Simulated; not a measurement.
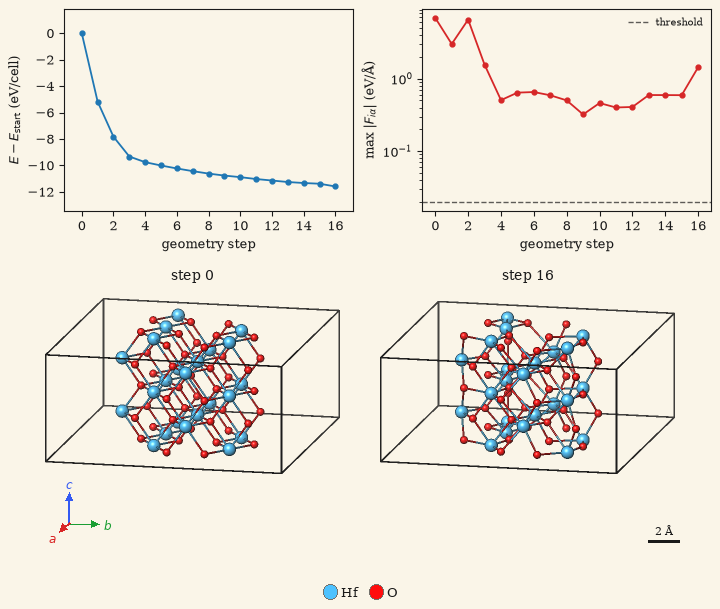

First and last geometry of a relaxation of a wire of composition HfO$_{2}$, with the history of the run. Style: ball-and-stick. Shown: the 2 repeat of the cell, with the vacuum cut short (origin shifted), slightly off an axis.

Case: wire along [1 1 0], 27 atoms a period.

Method: DFT PBE, scalar-relativistic, plane waves, PAW. Set-up: plane-wave cutoff 420 eV; k-point mesh 1 × 1 × 9; occupations gaussian; smearing width 0.05 eV; no spin polarisation; cell relaxed at fixed a, b, alpha, beta, gamma; force threshold 0.02 eV/Å; at most 45 steps.

### What do the curves and the structures tell?

The run was cut off at its time limit before the relaxation converged, so the last structure is only a point on the way. The energy falls by 11.591 eV per cell of the calculation in 16 geometry steps. The largest force component goes from 6.9 to 1.4 eV/Å. The atom that moves furthest relative to the centre of the atoms is an O atom (1.95 Å). By element the largest moves are O 1.95 Å, Hf 0.88 Å. Along the periodic axis the drawn cell goes c 7.209 → 7.021 Å (−2.6 %). Near-neighbour distances that change, for instance: Hf–O 2.207 → 4.414 Å, Hf–O 2.207 → 3.692 Å, Hf–O 2.207 → 3.531 Å, Hf–O 2.207 → 3.494 Å. Near contacts open, among them: Hf–O (2.21 → 3.49 Å), Hf–O (2.21 → 3.53 Å), Hf–O (2.21 → 3.69 Å), Hf–O (2.21 → 4.41 Å). Bond angles that change, for instance: Hf–O–Hf 109.5° → 149.5°, O–Hf–O 70.5° → 109.2°, O–Hf–O 180.0° → 142.4°. The run took 29 min on 4 threads of Arm Neoverse V2 (shared host), peak memory 4.5 GiB.
